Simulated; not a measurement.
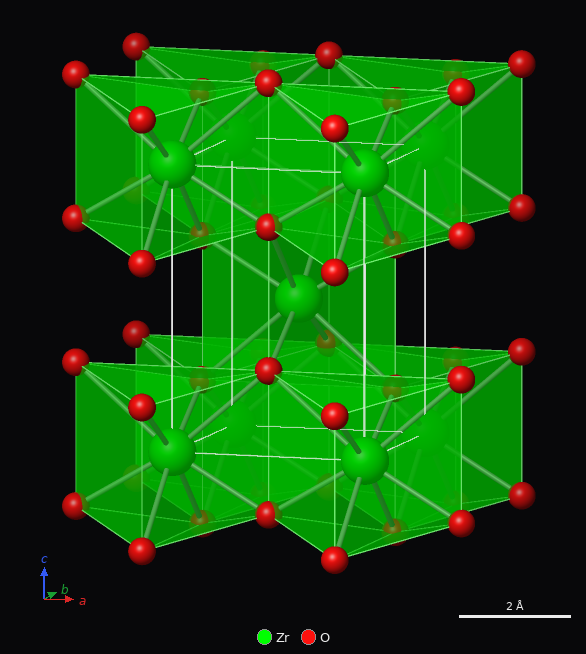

The image is a polyhedral drawing of a crystal, viewed slightly off an axis. The edges of the conventional unit cell are marked. A few atoms beyond the faces are included. Cell: a = 3.667 Å, b = 3.667 Å, c = 5.279 Å, α = 90.00°, β = 90.00°, γ = 90.00°.

- The formula is ZrO₂.
- The lattice is primitive tetragonal and the space group P4_2/nmc (No. 137).
- The cell comprises 2 formula units: 2 Zr, 4 O.
- The polyhedra are ZrO8 cubes; they share edges.
- Zr bonds to eight O in a distorted cubic arrangement at about 2.1 to 2.4 Å. O bonds to four Zr in a distorted tetrahedral arrangement at about 2.1 to 2.4 Å. Not all metal-metal contacts are counted.
- The bonds build a three-dimensional framework.

Source of the structure: a structure as deposited in the Crystallography Open Database. The cell was then strained or its atoms displaced on purpose. It went into a calculation with the program.

At this level of theory the cell isn't at rest (stretched, at -8 GPa), so its distances can differ from those at equilibrium, the more so the softer the solid.

Cost: the run behind this (6 atoms in its input) took 8 s (wall time) on 2 threads of Arm Neoverse V1, with a peak memory of 0.59 GiB. Command: `dft run input.yaml --threads 2 --pin off --max-ram 6144MiB --backend cpu --events-out ev --progress --plain --runs-dir out`. The host was shared, and the program was a development build.
